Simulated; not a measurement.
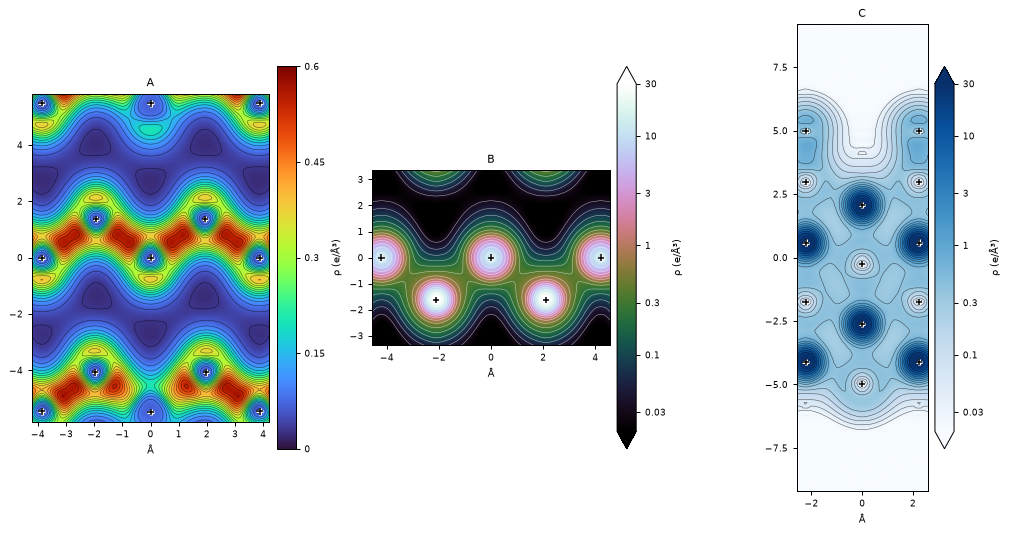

The valence electron density of 3 systems, each on a plane through atoms (crosses mark nuclei in the plane).

Computed with DFT PBE, scalar-relativistic, plane waves, PAW.

System 1: InGaAs2, the (100) plane of the conventional cell. Space group P-4m2; a structure from a database of computed crystals, not necessarily the ambient phase.

```
CELL_PARAMETERS angstrom
4.20908 0.00000 0.00000
0.00000 4.20908 0.00000
0.00000 0.00000 5.99974
ATOMIC_POSITIONS crystal
In 0.00000 0.00000 0.50000
Ga 0.50000 0.50000 0.00000
As 0.50000 0.00000 0.76927
As 0.00000 0.50000 0.23073
```

System 2: Si4Ni4B (slab), the (11̄0) plane of the calculation cell, a cut from vacuum to vacuum. Computed without spin polarisation.

```yaml
crystal:
  lattice:
    - [3.05528, 0.00000, 0.00000]
    - [0.00000, 3.25831, 0.00000]
    - [0.00000, 0.00000, 26.94175]
  atoms:
    - { symbol: Si, position: [0.00000, 0.00000, 0.31550] }
    - { symbol: Ni, position: [0.50000, 0.50000, 0.34792] }
    - { symbol: Ni, position: [0.00000, 0.00000, 0.40305] }
    - { symbol: Si, position: [0.50000, 0.50000, 0.43547] }
    - { symbol: Si, position: [0.00000, 0.00000, 0.49125] }
    - { symbol: Ni, position: [0.50000, 0.50000, 0.52250] }
    - { symbol: Ni, position: [0.00000, 0.00000, 0.57749] }
    - { symbol: Si, position: [0.50000, 0.50000, 0.61161] }
    - { symbol: B, position: [0.50000, 0.50000, 0.68565] }
```

System 3: AlSi15 (cell with a defect), the (011̄) plane of the calculation cell. The program warned that a starting moment wasn't kept; spin-polarised, but the moments vanished.

Which map belongs to which system?

Panel A is system 3, AlSi15: the plane holds Al and Si. Si–Si (2.35 Å): ρ is about 0.56 e/Å³ halfway. Panel B is system 1, InGaAs2: the plane holds In and As. In–As (2.65 Å): ρ is about 0.4 e/Å³ halfway. Panel C is system 2, Si4Ni4B: the plane holds Si, Ni and B. Si–B (1.99 Å): ρ at the midpoint is about 0.75 e/Å³.

Wall-clock times: PBE relaxation (2 runs, 9 to 16 atoms), 36 to 98 s each on 2 to 4 threads; PBE cell relaxation (4 atoms), 80 s on one thread. They ran on various Arm Neoverse and Intel Xeon processors. Launch command of the longest: `dft run input.yaml --threads 2 --pin off --max-ram 5120MiB --backend cpu --events-out ev --progress --plain --runs-dir out`. This isn't a like-for-like benchmark. The hosts were shared, and the program was a development build.
